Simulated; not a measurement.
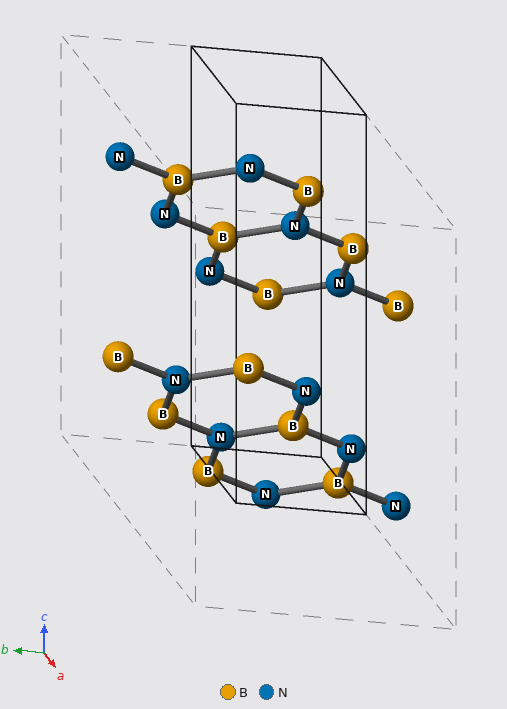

Crystal structure, ball-and-stick style, seen from a general direction. One unit cell is drawn solid; the view covers 3×2×1 cells.

BN, a = 2.56 Å, b = 2.52 Å, c = 8.49 Å, α = 90.00°, β = 90.00°, γ = 120.62°.

Computational set-up: DFT PBE, scalar-relativistic, plane waves, PAW, 420 eV cutoff, 12×12×4 k-points, Gaussian smearing of 0.02 eV, no spin polarisation.

Does it come out as a metal, or with a gap?

Answer. An insulator at this level, with a gap of 4.36 eV.

How far is the cell from zero pressure?

Answer. The computed pressure is -4.1 GPa (stretched: it would shrink). The stress isn't hydrostatic: its largest component is 12.4 GPa in size.

The initial geometry was a structure listed in the Materials Project. Later steps of the study changed the cell or its atoms. It went into a calculation with the program.

At this level of theory the run's own cell isn't at rest (stretched, at -4 GPa), so its distances can differ from those at equilibrium, the more so the softer the solid.

Time and hardware: the run behind this (4 atoms in its input, 2 SCF iterations) needed 15 s of wall time on one thread of Arm Neoverse V2, with a peak memory of 0.37 GiB. The host was shared, so the time is rough. The program was a development build.
